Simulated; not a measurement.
System: Si, space group Fd-3m (No. 227).

Starting cell:
```xyz
6
Lattice="2.7155 -2.7155 0.0000 2.7155 0.0000 -2.7155 5.4309 5.4309 5.4309" Properties=species:S:1:pos:R:3 pbc="T T T"
Si    6.5622    1.1313    1.1313
Si    3.8467   -1.5842    1.1313
Si    6.5622    3.8467    3.8467
Si    7.9199    2.4890    2.4890
Si    7.9199   -0.2265   -0.2265
Si    2.4890   -0.2265   -0.2265
```

Calculation: rigid slide of a crystal across a plane by tilting cell vector c, one fault a cell, unrelaxed, by plane-wave density functional theory with PAW datasets, free energies less that of the undisturbed cell; scalar-relativistic. Level: r2SCAN, no spin polarisation.

- wave cutoff: 500 eV
- k mesh: 8×8×3
- occupations: Gaussian
- smearing width: 0.05 eV
- k shift: (0, 0, 0) (mesh steps)
- start: as given
- height of the cut: 0 (fraction of cell vector c)
- slip vector: (1, 1) (multiples of cell vectors a and b)

What does the calculation give for the fault energy, shear traction and gap on the k mesh against slip? The slip takes the values 0.0000, 0.0833, 0.1667, 0.2500, 0.3333, 0.4167, 0.5000, 0.5833, 0.6667, 0.7500, 0.8333, 0.9167.

The highest fault energy among the points, a lower bound to the barrier to rigid slip along this vector, is 2440 mJ/m² at slip 0.333; a local minimum of 1820 mJ/m² at slip 0.5 lies on this line, which needn't make it a metastable fault. The shear traction goes from 0.00 GPa at slip 0.0000 to −8.39 GPa at 0.9167, not monotonically, with a high of 17.05 GPa at 0.1667 and a low of −14.78 GPa at 0.8333. The gap on the k mesh is closed at 9 of the 12 points and is largest, 0.870 eV, at 0.0000. The spacing at cut is 2.35 Å.

```json
{"slip (fraction of the slip vector)": "0.0000", "fault energy (mJ/m²)": "0.0", "shear traction (GPa)": "0.00", "gap on the k mesh (eV)": "0.870"}
{"slip (fraction of the slip vector)": "0.0833", "fault energy (mJ/m²)": "239.4", "shear traction (GPa)": "8.97", "gap on the k mesh (eV)": "0.253"}
{"slip (fraction of the slip vector)": "0.1667", "fault energy (mJ/m²)": "989.3", "shear traction (GPa)": "17.05", "gap on the k mesh (eV)": "0.000"}
{"slip (fraction of the slip vector)": "0.2500", "fault energy (mJ/m²)": "1964.3", "shear traction (GPa)": "15.89", "gap on the k mesh (eV)": "0.000"}
{"slip (fraction of the slip vector)": "0.3333", "fault energy (mJ/m²)": "2442.8", "shear traction (GPa)": "-0.18", "gap on the k mesh (eV)": "0.000"}
{"slip (fraction of the slip vector)": "0.4167", "fault energy (mJ/m²)": "2138.8", "shear traction (GPa)": "-7.87", "gap on the k mesh (eV)": "0.000"}
{"slip (fraction of the slip vector)": "0.5000", "fault energy (mJ/m²)": "1820.1", "shear traction (GPa)": "-2.62", "gap on the k mesh (eV)": "0.000"}
{"slip (fraction of the slip vector)": "0.5833", "fault energy (mJ/m²)": "1836.9", "shear traction (GPa)": "2.47", "gap on the k mesh (eV)": "0.000"}
{"slip (fraction of the slip vector)": "0.6667", "fault energy (mJ/m²)": "1940.8", "shear traction (GPa)": "-0.49", "gap on the k mesh (eV)": "0.000"}
{"slip (fraction of the slip vector)": "0.7500", "fault energy (mJ/m²)": "1679.0", "shear traction (GPa)": "-11.06", "gap on the k mesh (eV)": "0.000"}
{"slip (fraction of the slip vector)": "0.8333", "fault energy (mJ/m²)": "906.9", "shear traction (GPa)": "-14.78", "gap on the k mesh (eV)": "0.000"}
{"slip (fraction of the slip vector)": "0.9167", "fault energy (mJ/m²)": "228.3", "shear traction (GPa)": "-8.39", "gap on the k mesh (eV)": "0.090"}
```

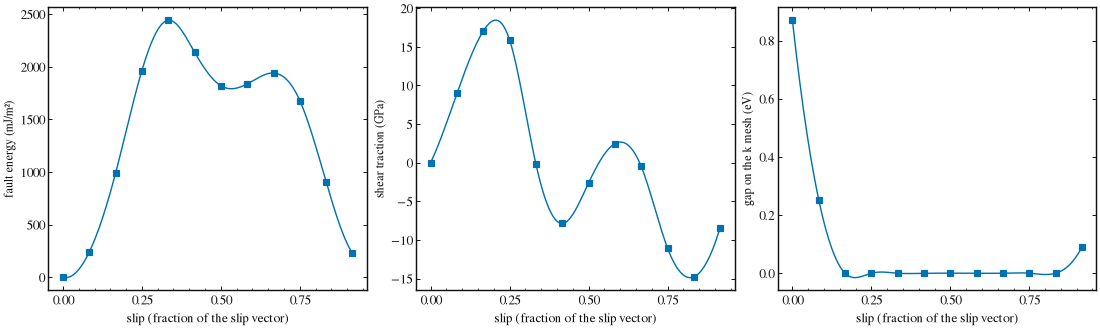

Caveats: gap closes along the scan on a mesh chosen for the insulator; odd k mesh can miss points on the zone edge; reference crystal is not relaxed.

Cost: 12 of the runs behind this (r2SCAN single point; inputs of 6 atoms) took 12 to 25 s of wall time each (median 20 s), on 2 threads of Intel Xeon at 2.5 GHz (Skylake/Cascade Lake). Launch command: `dft run input.yaml --threads 2 --pin off --max-ram 5120MiB --backend cpu --events-out ev --progress --plain --runs-dir out`. The hosts were shared, so the times are rough. The program was a development build.
